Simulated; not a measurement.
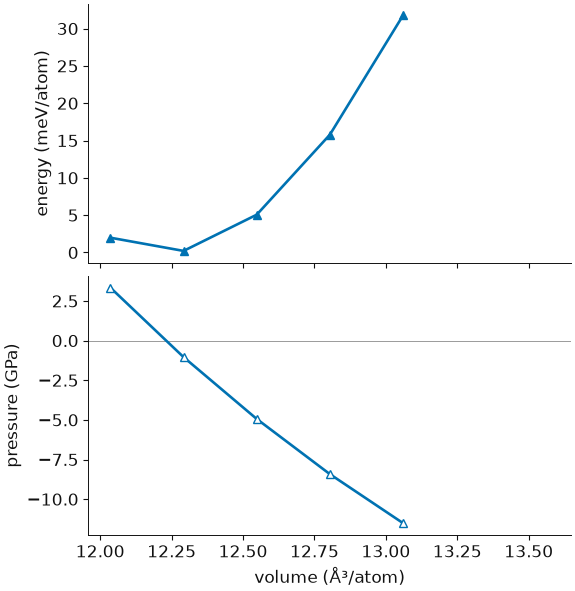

Plotted: energy and pressure against volume for CoSi₂, space group Fm-3m (No. 225).

Structure:
```xyz
3
Lattice="0.0000 2.6780 2.6780 2.6780 0.0000 2.6780 2.6780 2.6780 0.0000" Properties=species:S:1:pos:R:3 pbc="T T T"
Co    0.0000    0.0000    0.0000
Si    4.0170    4.0170    4.0170
Si    1.3390    1.3390    1.3390
```

How it was computed, with an electronic-structure code: plane-wave DFT, collinear spins; energies at scaled volumes of the given cell, shape and fractions fixed, counted from the fit's minimum, third-order Birch-Murnaghan fit. Level: LDA, collinear spin.

k mesh 9×9×9; occupations Fermi–Dirac; smearing width 0.05 eV; potentials built-in PAW; wave cutoff 420 eV; density cutoff 1680 eV.

The points at volume 13.32 Å³/atom and 13.57 Å³/atom are left out of the plot. What values does the calculation give there?

| volume (Å³/atom) | energy (meV/atom) | pressure (GPa) |
| --- | --- | --- |
| 13.32 | 52.39 | −14.26 |
| 13.57 | 77.16 | −16.68 |

Timing: the LDA equation of state behind this (3 atoms in its input) needed 19 s (wall time) on 2 threads of AMD EPYC 7R43 (Zen 3). The host was shared, and the program was a development build.
